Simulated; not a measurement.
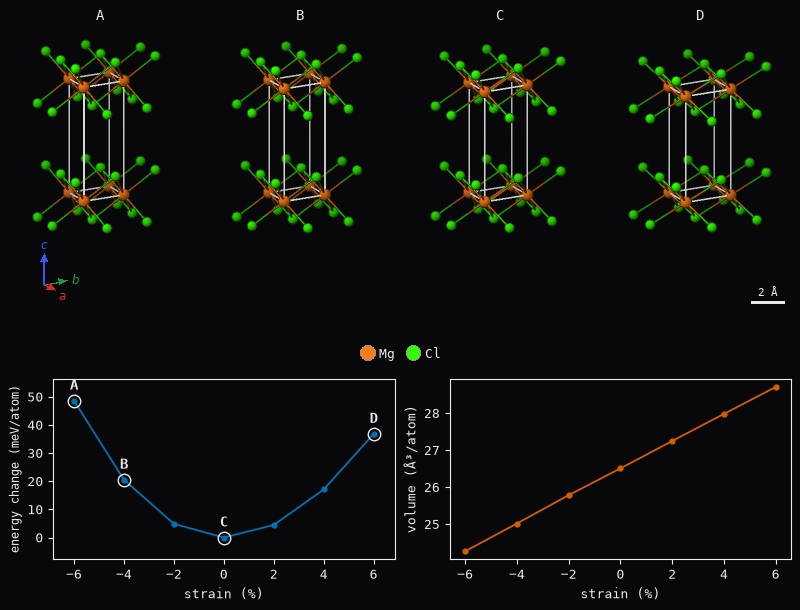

Members of a series of calculations on crystalline MgCl$_{2}$ (set up in P-3m1), marked on the first curve. A ball-and-stick model of the cell of the calculation, seen slightly off an axis.

Computed with an electronic-structure code, DFT PBE, scalar-relativistic, plane waves, PAW. Set-up: plane-wave cutoff 420 eV; k-point mesh 9 × 9 × 4; occupations gaussian; smearing width 0.02 eV; no spin polarisation.

Which kind of strain is it, and how does the structure respond?

Biaxial strain in the a–b plane, c and atoms relaxed. A (strain −6.0 %): energy change 48.6 meV/atom, volume 24.27 Å³ per atom. B (strain −4.0 %): energy change 20.5 meV/atom, volume 25.02 Å³ per atom. C (strain 0.0 %): energy change 0.0 meV/atom, volume 26.51 Å³ per atom. D (strain 6.0 %): energy change 36.8 meV/atom, volume 28.71 Å³ per atom. The rest compares A with D. The volume changes by +18.3 %, with a = b 3.454 → 3.895 Å (+12.8 %), c 7.045 → 6.554 Å (−7.0 %). Near-neighbour distances before and after: Cl–Mg 2.467 → 2.593 Å.

Wall times with 3 atoms in the input, where recorded: PBE single point, 1.7 s; PBE cell relaxation (6 runs), 5.4 to 11 s each. They ran on one thread (processor not recorded). The times give a sense of scale, and aren't a controlled comparison. The program was a development build.
